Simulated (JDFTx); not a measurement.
# Run report: BaLiF$_{3}$, geometry relaxation (part 2 of 2)

Continued. System: BaLiF$_{3}$ (Pm-3m, 5 atoms in the cell). Method: Kohn-Sham DFT of a periodic cell, LDA, PseudoDojo-SR-LDA-0.4.1-standard, no spin polarisation (JDFTx 1.7.0 (patched build)); cutoff 1142.88 eV, 7×7×7 k-mesh, fermi-dirac of 0.05 eV. The structure derives from a Materials Project entry.

Geometry of the input (Å; fractional positions):
```
3.9886  0.0000  0.0000
0.0000  3.9886  0.0000
0.0000  0.0000  3.9886
Ba 0.0000  0.0000  0.0000
F  0.5000  0.0000  0.5000
F  0.5000  0.5000  0.0000
F  0.0000  0.5000  0.5000
Li 0.5000  0.5000  0.5000
```

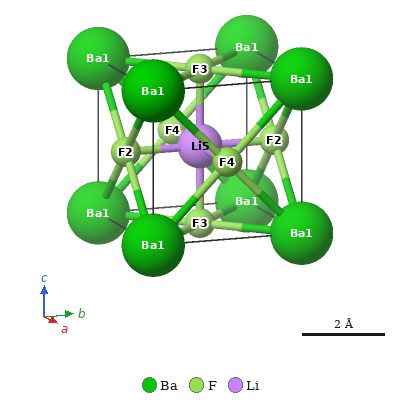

Fig. 1: The geometry at step 3 of the log (ball-and-stick view of the cell of the calculation, seen slightly off an axis; atoms are numbered from 1 in the order of the input).

**Log, continued**
```
#--- Lowdin population analysis ---
# oxidation-state Ba +1.840
# oxidation-state F -0.744 -0.744 -0.744
# oxidation-state Li +0.684

-------- Electronic minimization -----------
Will mix electronic density at each iteration.
	FillingsUpdate:  mu: +0.224890101  nElectrons: 34.000000
	FillingsUpdate:  mu: +0.244842565  nElectrons: 34.000000
SCF: Cycle:  0   F: -105.421977641892596   dF: -3.774e-03   |Residual|: 4.694e-02   |deigs|: 2.278e-02
	FillingsUpdate:  mu: +0.253924283  nElectrons: 34.000000
SCF: Cycle:  1   F: -105.423613168398759   dF: -1.636e-03   |Residual|: 3.599e-03   |deigs|: 6.086e-03
	FillingsUpdate:  mu: +0.253557321  nElectrons: 34.000000
SCF: Cycle:  2   F: -105.423618405831633   dF: -5.237e-06   |Residual|: 1.708e-03   |deigs|: 3.050e-04
	FillingsUpdate:  mu: +0.253284886  nElectrons: 34.000000
SCF: Cycle:  3   F: -105.423619746172406   dF: -1.340e-06   |Residual|: 5.354e-04   |deigs|: 2.704e-04
	FillingsUpdate:  mu: +0.253464873  nElectrons: 34.000000
SCF: Cycle:  4   F: -105.423620101783314   dF: -3.556e-07   |Residual|: 3.128e-04   |deigs|: 1.279e-04
	FillingsUpdate:  mu: +0.253416394  nElectrons: 34.000000
SCF: Cycle:  5   F: -105.423620165007719   dF: -6.322e-08   |Residual|: 4.519e-05   |deigs|: 3.516e-05
	FillingsUpdate:  mu: +0.253405527  nElectrons: 34.000000
SCF: Cycle:  6   F: -105.423620168777290   dF: -3.770e-09   |Residual|: 2.926e-05   |deigs|: 8.071e-06
	FillingsUpdate:  mu: +0.253408931  nElectrons: 34.000000
SCF: Cycle:  7   F: -105.423620169642618   dF: -8.653e-10   |Residual|: 1.261e-05   |deigs|: 2.722e-06
	FillingsUpdate:  mu: +0.253410330  nElectrons: 34.000000
SCF: Cycle:  8   F: -105.423620169843176   dF: -2.006e-10   |Residual|: 4.213e-06   |deigs|: 1.644e-06
SCF: Converged (|Delta E|<1.000000e-09 for 2 iters).

Setting wave functions to eigenvectors of Hamiltonian
# Lattice vectors:
R =
[       7.3415            0            0  ]
[            0       7.3415            0  ]
[            0            0       7.3415  ]
unit cell volume = 395.69

# Strain tensor in Cartesian coordinates:
[   -0.0259808            0            0  ]
[            0   -0.0259808            0  ]
[            0            0   -0.0259808  ]

# Stress tensor in Cartesian coordinates [Eh/a0^3]:
[ -1.86469e-05            0            0  ]
[            0 -1.86469e-05            0  ]
[            0            0 -1.86469e-05  ]

# Ionic positions in lattice coordinates:
ion Ba  -0.000000000000000  -0.000000000000000   0.000000000000000 1
ion F   0.500000000000000   0.000000000000000   0.500000000000000 1
ion F   0.500000000000000   0.500000000000000  -0.000000000000000 1
ion F  -0.000000000000000   0.500000000000000   0.500000000000000 1
ion Li   0.500000000000000   0.500000000000000   0.500000000000000 1

# Forces in Cartesian coordinates:
force Ba   0.000000000000000  -0.000000000000000   0.000000000000000 1
force F  -0.000000000000000   0.000000000000000   0.000000000000000 1
force F   0.000000000000000  -0.000000000000000   0.000000000000000 1
force F   0.000000000000000   0.000000000000000  -0.000000000000000 1
force Li   0.000000000000000   0.000000000000000   0.000000000000000 1

# Energy components:
   Eewald =      -81.8955244526100472
       EH =       24.2570887677222800
     Eloc =      -78.3450557877739868
      Enl =       -9.1592887343405760
      Exc =      -24.6805097165959211
 Exc_core =        3.9974552588325212
       KE =       60.4022144949225179
-------------------------------------
     Etot =     -105.4236201698431756
       TS =        0.0000000000000051
-------------------------------------
        F =     -105.4236201698431756

LatticeMinimize: Iter:   2  F: -105.423620169843176  |grad|_K:  1.696e-03  alpha:  1.000e+00  linmin:  1.000e+00

#--- Lowdin population analysis ---
# oxidation-state Ba +1.849
# oxidation-state F -0.744 -0.744 -0.744
# oxidation-state Li +0.681

-------- Electronic minimization -----------
Will mix electronic density at each iteration.
	FillingsUpdate:  mu: +0.253410330  nElectrons: 34.000000
	FillingsUpdate:  mu: +0.251426875  nElectrons: 34.000000
SCF: Cycle:  0   F: -105.423628573584367   dF: -4.375e-05   |Residual|: 4.161e-03   |deigs|: 2.344e-04
	FillingsUpdate:  mu: +0.250620324  nElectrons: 34.000000
SCF: Cycle:  1   F: -105.423641479902486   dF: -1.291e-05   |Residual|: 3.689e-04   |deigs|: 5.431e-04
	FillingsUpdate:  mu: +0.250643501  nElectrons: 34.000000
SCF: Cycle:  2   F: -105.423641711278520   dF: -2.314e-07   |Residual|: 1.243e-04   |deigs|: 2.383e-05
	FillingsUpdate:  mu: +0.250655824  nElectrons: 34.000000
SCF: Cycle:  3   F: -105.423641735532797   dF: -2.425e-08   |Residual|: 7.670e-05   |deigs|: 1.464e-05
	FillingsUpdate:  mu: +0.250670557  nElectrons: 34.000000
SCF: Cycle:  4   F: -105.423641740932425   dF: -5.400e-09   |Residual|: 1.578e-05   |deigs|: 1.151e-05
	FillingsUpdate:  mu: +0.250667638  nElectrons: 34.000000
SCF: Cycle:  5   F: -105.423641741895011   dF: -9.626e-10   |Residual|: 4.711e-06   |deigs|: 4.492e-06
	FillingsUpdate:  mu: +0.250667536  nElectrons: 34.000000
SCF: Cycle:  6   F: -105.423641742040530   dF: -1.455e-10   |Residual|: 4.218e-06   |deigs|: 4.829e-07
SCF: Converged (|Delta E|<1.000000e-09 for 2 iters).

Setting wave functions to eigenvectors of Hamiltonian
# Lattice vectors:
R =
[      7.35631            0            0  ]
[            0      7.35631            0  ]
[            0            0      7.35631  ]
unit cell volume = 398.088

# Strain tensor in Cartesian coordinates:
[   -0.0240164            0            0  ]
[            0   -0.0240164            0  ]
[            0            0   -0.0240164  ]

# Stress tensor in Cartesian coordinates [Eh/a0^3]:
[  6.81452e-07            0            0  ]
[            0  6.81452e-07            0  ]
[            0            0  6.81452e-07  ]

# Ionic positions in lattice coordinates:
ion Ba  -0.000000000000000  -0.000000000000000   0.000000000000000 1
ion F   0.500000000000000  -0.000000000000000   0.500000000000000 1
ion F   0.500000000000000   0.500000000000000  -0.000000000000000 1
ion F  -0.000000000000000   0.500000000000000   0.500000000000000 1
ion Li   0.500000000000000   0.500000000000000   0.500000000000000 1

# Forces in Cartesian coordinates:
force Ba  -0.000000000000000  -0.000000000000000   0.000000000000000 1
force F   0.000000000000000  -0.000000000000000  -0.000000000000000 1
force F  -0.000000000000000  -0.000000000000000  -0.000000000000000 1
force F  -0.000000000000000   0.000000000000000   0.000000000000000 1
force Li   0.000000000000000   0.000000000000000  -0.000000000000000 1

# Energy components:
   Eewald =      -81.7306915873064810
       EH =       24.3329365141534133
     Eloc =      -78.5755361431041166
      Enl =       -9.1569267757233970
      Exc =      -24.6742927170929391
 Exc_core =        3.9974552416701563
       KE =       60.3834137253627929
-------------------------------------
     Etot =     -105.4236417420405303
       TS =        0.0000000000000051
-------------------------------------
        F =     -105.4236417420405303

LatticeMinimize: Iter:   3  F: -105.423641742040530  |grad|_K:  6.234e-05  alpha:  1.000e+00  linmin:  1.000e+00

#--- Lowdin population analysis ---
# oxidation-state Ba +1.848
# oxidation-state F -0.744 -0.744 -0.744
# oxidation-state Li +0.681

-------- Electronic minimization -----------
Will mix electronic density at each iteration.
	FillingsUpdate:  mu: +0.250667536  nElectrons: 34.000000
	FillingsUpdate:  mu: +0.250734496  nElectrons: 34.000000
SCF: Cycle:  0   F: -105.423641753535435   dF: -5.266e-08   |Residual|: 1.189e-04   |deigs|: 3.306e-07
	FillingsUpdate:  mu: +0.250758126  nElectrons: 34.000000
SCF: Cycle:  1   F: -105.423641765220438   dF: -1.169e-08   |Residual|: 2.368e-05   |deigs|: 1.588e-05
	FillingsUpdate:  mu: +0.250762115  nElectrons: 34.000000
SCF: Cycle:  2   F: -105.423641765796731   dF: -5.763e-10   |Residual|: 1.186e-05   |deigs|: 2.883e-06
	FillingsUpdate:  mu: +0.250759018  nElectrons: 34.000000
SCF: Cycle:  3   F: -105.423641765897841   dF: -1.011e-10   |Residual|: 3.770e-06   |deigs|: 2.087e-06
SCF: Converged (|Delta E|<1.000000e-09 for 2 iters).

Setting wave functions to eigenvectors of Hamiltonian
# Lattice vectors:
R =
[      7.35581            0            0  ]
[            0      7.35581            0  ]
[            0            0      7.35581  ]
unit cell volume = 398.007

# Strain tensor in Cartesian coordinates:
[   -0.0240831            0            0  ]
[            0   -0.0240831            0  ]
[            0            0   -0.0240831  ]

# Stress tensor in Cartesian coordinates [Eh/a0^3]:
[   1.4757e-08            0            0  ]
[            0   1.4757e-08            0  ]
[            0            0   1.4757e-08  ]

# Ionic positions in lattice coordinates:
ion Ba  -0.000000000000000  -0.000000000000000  -0.000000000000000 1
ion F   0.500000000000000  -0.000000000000000   0.500000000000000 1
ion F   0.500000000000000   0.500000000000000  -0.000000000000000 1
ion F  -0.000000000000000   0.500000000000000   0.500000000000000 1
ion Li   0.500000000000000   0.500000000000000   0.500000000000000 1

# Forces in Cartesian coordinates:
force Ba   0.000000000000000   0.000000000000000  -0.000000000000000 1
force F  -0.000000000000000   0.000000000000000  -0.000000000000000 1
force F   0.000000000000000   0.000000000000000  -0.000000000000000 1
force F   0.000000000000000  -0.000000000000000  -0.000000000000000 1
force Li   0.000000000000000  -0.000000000000000   0.000000000000000 1

# Energy components:
   Eewald =      -81.7362713493035926
       EH =       24.3303675409248861
     Eloc =      -78.5677260153604777
      Enl =       -9.1570180730763884
      Exc =      -24.6745017005663136
 Exc_core =        3.9974552422798393
       KE =       60.3840525892042166
-------------------------------------
     Etot =     -105.4236417658978411
       TS =        0.0000000000000051
-------------------------------------
        F =     -105.4236417658978411

LatticeMinimize: Iter:   4  F: -105.423641765897841  |grad|_K:  1.350e-06  alpha:  1.000e+00  linmin: -1.000e+00

#--- Lowdin population analysis ---
# oxidation-state Ba +1.848
# oxidation-state F -0.744 -0.744 -0.744
# oxidation-state Li +0.681

-------- Electronic minimization -----------
Will mix electronic density at each iteration.
	FillingsUpdate:  mu: +0.250759018  nElectrons: 34.000000
	FillingsUpdate:  mu: +0.250762004  nElectrons: 34.000000
SCF: Cycle:  0   F: -105.423641765818502   dF: -5.826e-12   |Residual|: 1.662e-06   |deigs|: 9.886e-08
	FillingsUpdate:  mu: +0.250761616  nElectrons: 34.000000
SCF: Cycle:  1   F: -105.423641765847904   dF: -2.940e-11   |Residual|: 8.275e-07   |deigs|: 3.166e-07
SCF: Converged (|Delta E|<1.000000e-09 for 2 iters).

Setting wave functions to eigenvectors of Hamiltonian
LatticeMinimize: 	Wolfe criterion not satisfied: alpha: 1  (E-E0)/|gdotd0|: 1.99546  gdotd/gdotd0: -3.71129 (taking cubic step)

-------- Electronic minimization -----------
Will mix electronic density at each iteration.
	FillingsUpdate:  mu: +0.250761616  nElectrons: 34.000000
	FillingsUpdate:  mu: +0.250760065  nElectrons: 34.000000
SCF: Cycle:  0   F: -105.423641765887069   dF: -6.111e-13   |Residual|: 2.458e-07   |deigs|: 6.294e-08
	FillingsUpdate:  mu: +0.250760009  nElectrons: 34.000000
SCF: Cycle:  1   F: -105.423641765906936   dF: -1.987e-11   |Residual|: 1.201e-06   |deigs|: 1.482e-07
SCF: Converged (|Delta E|<1.000000e-09 for 2 iters).

Setting wave functions to eigenvectors of Hamiltonian
# Lattice vectors:
R =
[       7.3558            0            0  ]
[            0       7.3558            0  ]
[            0            0       7.3558  ]
unit cell volume = 398.007

# Strain tensor in Cartesian coordinates:
[   -0.0240832            0            0  ]
[            0   -0.0240832            0  ]
[            0            0   -0.0240832  ]

# Stress tensor in Cartesian coordinates [Eh/a0^3]:
[ -5.01999e-08            0            0  ]
[            0 -5.01999e-08            0  ]
[            0            0 -5.01999e-08  ]

# Ionic positions in lattice coordinates:
ion Ba  -0.000000000000000  -0.000000000000000  -0.000000000000000 1
ion F   0.500000000000000  -0.000000000000000   0.500000000000000 1
ion F   0.500000000000000   0.500000000000000  -0.000000000000000 1
ion F  -0.000000000000000   0.500000000000000   0.500000000000000 1
ion Li   0.500000000000000   0.500000000000000   0.500000000000000 1

# Forces in Cartesian coordinates:
force Ba   0.000000000000000   0.000000000000000  -0.000000000000000 1
force F  -0.000000000000000  -0.000000000000000   0.000000000000000 1
force F  -0.000000000000000  -0.000000000000000   0.000000000000000 1
force F  -0.000000000000000  -0.000000000000000  -0.000000000000000 1
force Li  -0.000000000000000  -0.000000000000000  -0.000000000000000 1

# Energy components:
   Eewald =      -81.7362857258472815
       EH =       24.3303357684014330
     Eloc =      -78.5676690199113210
      Enl =       -9.1570058172063113
      Exc =      -24.6744977902631071
 Exc_core =        3.9974552422814980
       KE =       60.3840255766381659
-------------------------------------
     Etot =     -105.4236417659069360
       TS =        0.0000000000000051
-------------------------------------
        F =     -105.4236417659069360

LatticeMinimize: Iter:   5  F: -105.423641765906936  |grad|_K:  4.591e-06  alpha:  1.238e-01  linmin:  1.000e+00
LatticeMinimize: Converged (|Delta F|<1.000000e-06 for 2 iters).

#--- Lowdin population analysis ---
# oxidation-state Ba +1.848
# oxidation-state F -0.744 -0.744 -0.744
# oxidation-state Li +0.681

Dumping 'run.eigStats' ...
	eMin: -1.251266 at state 0 ( [ +0.000000 +0.000000 +0.000000 ] spin 0 )
	HOMO: +0.198794 at state 0 ( [ +0.000000 +0.000000 +0.000000 ] spin 0 )
	mu  : +0.250760
	LUMO: +0.443185 at state 0 ( [ +0.000000 +0.000000 +0.000000 ] spin 0 )
	eMax: +0.829132 at state 0 ( [ +0.000000 +0.000000 +0.000000 ] spin 0 )
	HOMO-LUMO gap: +0.244391
	Optical gap  : +0.244391 at state 0 ( [ +0.000000 +0.000000 +0.000000 ] spin 0 )
Done!
```

**Trajectory as extended XYZ (Å, eV, eV/Å), 6 frames, from step=0 to step=5**
```
5
Lattice="3.9886 0.0000 0.0000 0.0000 3.9886 0.0000 0.0000 0.0000 3.9886" Properties=species:S:1:pos:R:3:forces:R:3 step=0 energy=-2868.63785
Ba    0.0000    0.0000    0.0000    0.0000   0.0000   0.0000
F     1.9943    0.0000    1.9943    0.0000   0.0000   0.0000
F     1.9943    1.9943    0.0000    0.0000   0.0000   0.0000
F     0.0000    1.9943    1.9943    0.0000   0.0000   0.0000
Li    1.9943    1.9943    1.9943    0.0000   0.0000   0.0000
5
Lattice="3.9711 0.0000 0.0000 0.0000 3.9711 0.0000 0.0000 0.0000 3.9711" Properties=species:S:1:pos:R:3:forces:R:3 step=1 energy=-2868.66530
Ba    0.0000    0.0000    0.0000    0.0000   0.0000   0.0000
F     1.9855    0.0000    1.9855    0.0000   0.0000   0.0000
F     1.9855    1.9855    0.0000    0.0000   0.0000   0.0000
F     0.0000    1.9855    1.9855    0.0000   0.0000   0.0000
Li    1.9855    1.9855    1.9855    0.0000   0.0000   0.0000
5
Lattice="3.8850 0.0000 0.0000 0.0000 3.8850 0.0000 0.0000 0.0000 3.8850" Properties=species:S:1:pos:R:3:forces:R:3 step=2 energy=-2868.72285
Ba    0.0000    0.0000    0.0000    0.0000   0.0000   0.0000
F     1.9425    0.0000    1.9425    0.0000   0.0000   0.0000
F     1.9425    1.9425    0.0000    0.0000   0.0000   0.0000
F     0.0000    1.9425    1.9425    0.0000   0.0000   0.0000
Li    1.9425    1.9425    1.9425    0.0000   0.0000   0.0000
5
Lattice="3.8928 0.0000 0.0000 0.0000 3.8928 0.0000 0.0000 0.0000 3.8928" Properties=species:S:1:pos:R:3:forces:R:3 step=3 energy=-2868.72343
Ba    0.0000    0.0000    0.0000    0.0000   0.0000   0.0000
F     1.9464    0.0000    1.9464    0.0000   0.0000   0.0000
F     1.9464    1.9464    0.0000    0.0000   0.0000   0.0000
F     0.0000    1.9464    1.9464    0.0000   0.0000   0.0000
Li    1.9464    1.9464    1.9464    0.0000   0.0000   0.0000
5
Lattice="3.8925 0.0000 0.0000 0.0000 3.8925 0.0000 0.0000 0.0000 3.8925" Properties=species:S:1:pos:R:3:forces:R:3 step=4 energy=-2868.72344
Ba    0.0000    0.0000    0.0000    0.0000   0.0000   0.0000
F     1.9463    0.0000    1.9463    0.0000   0.0000   0.0000
F     1.9463    1.9463    0.0000    0.0000   0.0000   0.0000
F     0.0000    1.9463    1.9463    0.0000   0.0000   0.0000
Li    1.9463    1.9463    1.9463    0.0000   0.0000   0.0000
5
Lattice="3.8925 0.0000 0.0000 0.0000 3.8925 0.0000 0.0000 0.0000 3.8925" Properties=species:S:1:pos:R:3:forces:R:3 step=5 energy=-2868.72344
Ba    0.0000    0.0000    0.0000    0.0000   0.0000   0.0000
F     1.9463    0.0000    1.9463    0.0000   0.0000   0.0000
F     1.9463    1.9463    0.0000    0.0000   0.0000   0.0000
F     0.0000    1.9463    1.9463    0.0000   0.0000   0.0000
Li    1.9463    1.9463    1.9463    0.0000   0.0000   0.0000
```

**Summary**

| quantity | value |
| --- | --- |
| outcome | converged |
| space group (tolerance 0.01 Å) | Pm-3m (221) |
| electrons treated | 34 |
| free energy | −2868.7234 eV |
| gap on the k-point mesh | 6.65 eV |
| pressure | 0.00 GPa |
| final volume | 58.98 Å³ |
| largest force (length of the vector) at the end | under 0.001 eV/Å |
| final cell | a = 3.893 Å, b = 3.893 Å, c = 3.893 Å, α = 90.00°, β = 90.00°, γ = 90.00° |
| hardware | 2 threads of Arm Neoverse V1, 24 GiB of memory available, shared host |
